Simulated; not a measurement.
Single-point calculation of W (part 2 of 2)

Continued. System: W (slab, 16 atoms in the cell). Method: DFT PBE+D3(BJ), scalar-relativistic, plane waves, PAW, no spin polarisation; cutoff 420 eV, 3×3×1 k-mesh, Gaussian smearing of 0.1 eV. The structure derives from an entry of the Crystallography Open Database. It belongs to a series of runs on one base structure; here: the slab at its places in the relaxed adsorbed structure.

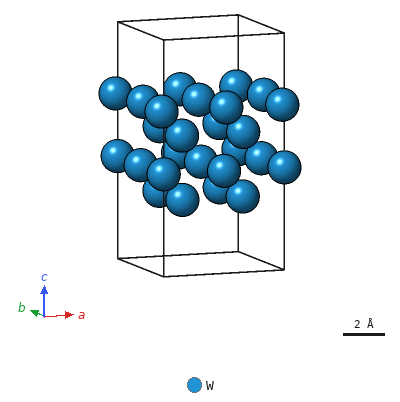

Fig. 1: The structure (spheres-only view of the cell of the calculation, with the vacuum cut short, seen slightly off an axis). An atom can appear more than once, as a periodic image.

Output, continued
```
  k-point 2: bands = ["-71.0908", "-71.0527", "-71.0436", "-71.0284", "-71.0144", "-71.0098", "-71.0040", "-70.9936", "-70.9732", "-70.9684", "-70.9656", "-70.9557", "-70.9422", "-70.9279", "-70.9140", "-70.8938", "-35.9997", "-35.9865", "-35.9527", "-35.8528", "-35.8083", "-35.7943", "-35.7649", "-35.6669", "-35.6507", "-35.6278", "-35.5699", "-35.5664", "-35.5169", "-35.4955", "-35.4713", "-35.4674", "-35.4114", "-35.3745", "-35.3353", "-35.3171", "-35.2870", "-35.2624", "-35.2341", "-35.2065", "-35.1827", "-35.1745", "-35.1694", "-35.1195", "-35.1063", "-35.0965", "-35.0312", "-35.0072", "-34.9989", "-34.9913", "-34.9666", "-34.9554", "-34.9349", "-34.9196", "-34.9143", "-34.8637", "-34.8418", "-34.8375", "-34.8255", "-34.7794", "-34.7380", "-34.7085", "-34.6927", "-34.6825", "-5.0386", "-3.6431", "-2.9061", "-2.6090", "-2.2302", "-2.1581", "-2.0781", "-2.0158", "-1.9594", "-1.6753", "-1.5663", "-1.3824", "-1.3289", "-1.1819", "-1.1527", "-0.7484", "-0.6714", "-0.4765", "-0.3709", "-0.1314", "-0.0914", "0.0156", "0.0655", "0.1144", "0.1554", "0.4268", "0.4412", "0.5151", "0.5199", "1.0649", "1.1028", "1.2522", "1.3523", "1.3904", "1.4687", "1.5670", "1.6914", "1.9642", "1.9711", "2.0004", "2.1256", "2.1445", "2.1853", "2.3747", "2.4824", "2.5308", "2.6043", "2.7372", "2.8934", "3.0888", "3.1111", "3.1744", "3.2288", "3.6320", "3.7853", "3.8400", "4.0485", "4.1341", "4.1637", "4.2414", "4.3828", "4.4982", "4.5176", "4.5648", "4.5889", "4.7051", "4.7313", "4.8347", "5.0818", "5.1488", "5.1726"]
  k-point 4: bands = ["-71.0765", "-71.0555", "-71.0361", "-71.0348", "-71.0262", "-71.0202", "-71.0078", "-71.0037", "-70.9667", "-70.9619", "-70.9573", "-70.9507", "-70.9436", "-70.9261", "-70.9114", "-70.8996", "-35.9738", "-35.9547", "-35.8939", "-35.8524", "-35.7750", "-35.7352", "-35.7026", "-35.6855", "-35.6550", "-35.6269", "-35.6227", "-35.6047", "-35.5504", "-35.5169", "-35.4876", "-35.4759", "-35.4367", "-35.4084", "-35.3382", "-35.3306", "-35.3083", "-35.2791", "-35.2660", "-35.2595", "-35.2380", "-35.1672", "-35.1401", "-35.1220", "-35.0535", "-35.0417", "-35.0376", "-35.0168", "-35.0087", "-34.9712", "-34.9677", "-34.9437", "-34.9276", "-34.9157", "-34.9118", "-34.8749", "-34.8609", "-34.8141", "-34.8054", "-34.7902", "-34.7456", "-34.7060", "-34.6921", "-34.6758", "-4.4676", "-3.1886", "-3.1499", "-2.4306", "-2.3916", "-2.0680", "-1.8745", "-1.6977", "-1.4169", "-1.2699", "-1.2569", "-1.2474", "-0.9058", "-0.8507", "-0.8055", "-0.7570", "-0.6148", "-0.6098", "-0.5633", "-0.2893", "-0.2215", "-0.0529", "0.0428", "0.0464", "0.1467", "0.1887", "0.2379", "0.4679", "0.6198", "0.7032", "0.7683", "0.7873", "0.9766", "1.0118", "1.0275", "1.0296", "1.1106", "1.4712", "1.5518", "1.6537", "1.7676", "1.8057", "2.1138", "2.3567", "2.4623", "2.4766", "2.5406", "2.5710", "2.8240", "2.8583", "2.8650", "3.1484", "3.3185", "3.5021", "3.5461", "3.7125", "3.8986", "4.0591", "4.0986", "4.2077", "4.2446", "4.2990", "4.4258", "4.5001", "4.7359", "4.7935", "4.8067", "4.8198", "4.9615", "5.0625", "5.1354"]
```

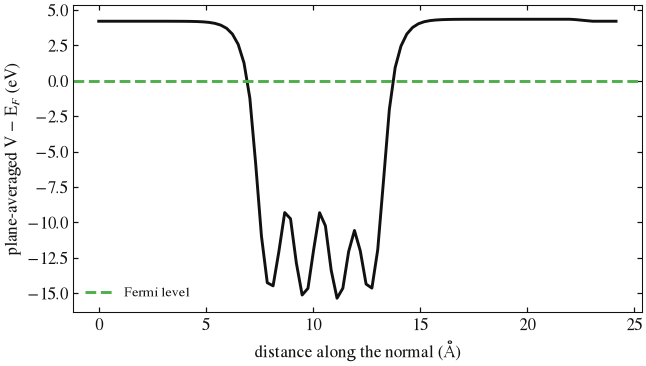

Fig. 2: Plane average of the electrostatic potential energy of an electron across the cell, from the Fermi level. The vacuum level lies 4.34 eV above the Fermi level on the upper side and 4.20 eV on the lower.

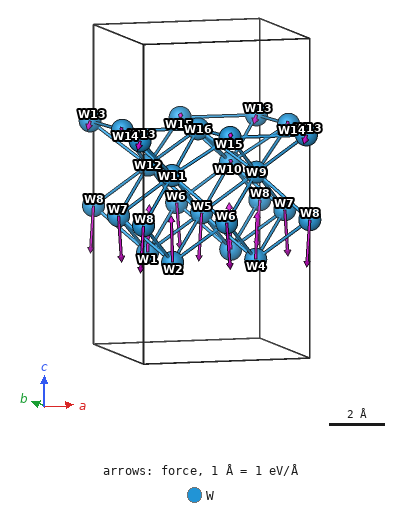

Fig. 3: Forces on the atoms as pink arrows (ball-and-stick view of the cell of the calculation, with the vacuum cut short, seen slightly off an axis; atoms are numbered from 1 in the order of the input); the smallest are left out. The largest act on W5 (1.80 eV/Å); W6 (1.79 eV/Å); W7 (1.78 eV/Å); W1 (1.76 eV/Å), among others. The geometry is not a stationary point of this energy.

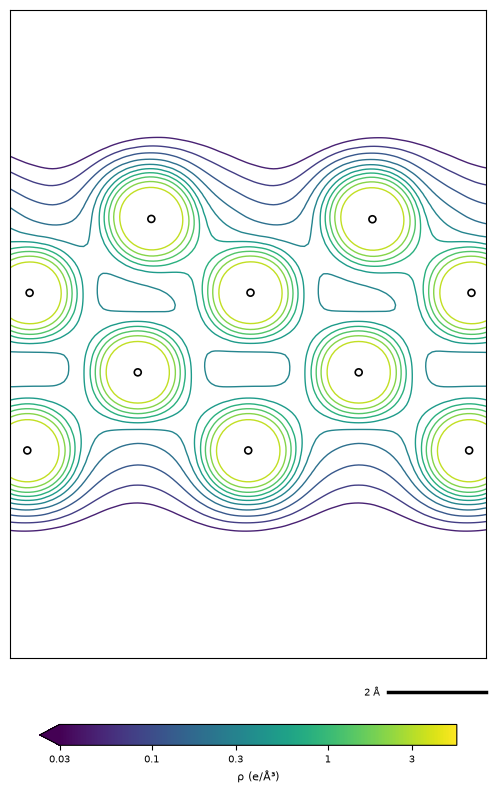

Fig. 4: Valence charge density (pseudo) on the (11̄0) plane of the calculation cell, a cut from vacuum to vacuum. Circles mark the nuclei in the plane (W). Atoms in the plane: W. W–W (2.50 Å): ρ at the midpoint is about 0.67 e/Å³. W–W (2.72 Å): ρ is about 0.42 e/Å³ halfway. W–W (2.74 Å): ρ is about 0.44 e/Å³ halfway. W–W (2.79 Å): ρ is about 0.38 e/Å³ halfway. W–W (2.88 Å): ρ at the midpoint is about 0.34 e/Å³. The density dies away to nearly zero in the vacuum. The fields are those of the smooth PAW valence density.

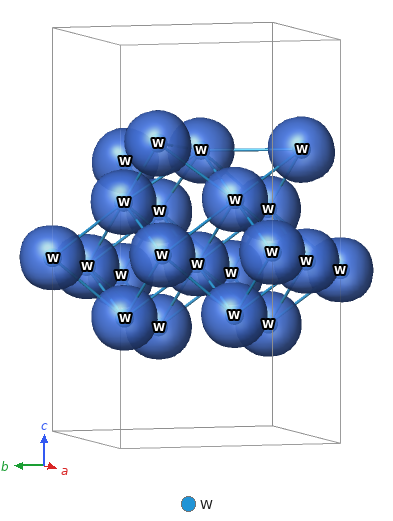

Fig. 5: Isosurface of the valence charge density (pseudo) at 1 e/Å³ (blue), seen at an oblique angle. Sticks mark near contacts. At this value the density breaks into separate islands; it holds about 65 % of the electrons treated as valence (semicore included). It is pinched off along the W–W (2.50 Å), W–W (2.70 Å), W–W (2.75 Å) and W–W (2.79 Å) contacts. On the grid the lowest density along these lines, outside the cores, is 0.67 e/Å³ (W–W, 2.50 Å), 0.46 e/Å³ (W–W, 2.70 Å), 0.4 e/Å³ (W–W, 2.75 Å) and 0.38 e/Å³ (W–W, 2.79 Å).

This output came from the following input.

Input file
```yaml
crystal:
  lattice:
    - [6.3187499463, 0.0, 0.0]
    - [0.0, 6.3187499463, 0.0]
    - [0.0, 0.0, 24.4233624597]
  atoms:
    - { symbol: W, position: [0.25, 0.75, 0.3275552256] }
    - { symbol: W, position: [0.25, 0.25, 0.3275552256] }
    - { symbol: W, position: [0.75, 0.75, 0.3275552256] }
    - { symbol: W, position: [0.75, 0.25, 0.3275552256] }
    - { symbol: W, position: [0.5, 0.5, 0.392234587] }
    - { symbol: W, position: [0.5, 0.0, 0.392234587] }
    - { symbol: W, position: [0.0, 0.5, 0.392234587] }
    - { symbol: W, position: [0.0, 0.0, 0.392234587] }
    - { symbol: W, position: [0.7556209055, 0.2547993678, 0.4580679638] }
    - { symbol: W, position: [0.7456746636, 0.7454911377, 0.458026266] }
    - { symbol: W, position: [0.2454827846, 0.2454921293, 0.4580099821] }
    - { symbol: W, position: [0.2545199956, 0.755696009, 0.4581973165] }
    - { symbol: W, position: [-0.028888324, -0.0291905833, 0.5206516751] }
    - { symbol: W, position: [0.0314346916, 0.5299171957, 0.5192601533] }
    - { symbol: W, position: [0.5305666456, 0.0315183644, 0.5189950456] }
    - { symbol: W, position: [0.469105056, 0.4702113213, 0.5193472182] }
basis:
  ecutwfc: 420
kpoints:
  mp_grid: { grid: [3, 3, 1] }
hamiltonian:
  xc: pbe
  dispersion: d3bj
scf:
  occupations: { method: gaussian, width: 0.1 }
output:
  forces: true
  eigenvalues: true
  write_density: true
  volumetric_format: npy
efield:
  axis: 3
  dipole_correction: true
  ramp_width: 0.04
```

Command:
```bash
dft run input.yaml --threads 4 --pin off --max-ram 10240MiB --backend cpu --events-out ev --progress --plain --runs-dir out
```

Summary

```tsv
quantity	value
outcome	converged
electrons treated	224
free energy	−166143.3888 eV
vacuum level above the Fermi level, top face	4.34 eV
vacuum level above the Fermi level, bottom face	4.20 eV
Fermi energy	2.782 eV
gap on the k-point mesh	0.08 eV
vacuum level above the Fermi level (upper face)	4.34 eV
largest force (length of the vector)	1.796 eV/Å
hardware	4 threads of Intel Xeon @ 2.70GHz, 189 GiB of memory available, shared host
wall time	19 s (CPU time 69 s)
peak memory	2.5 GiB
```

Notes

Spin–orbit coupling is left out, which matters for W.
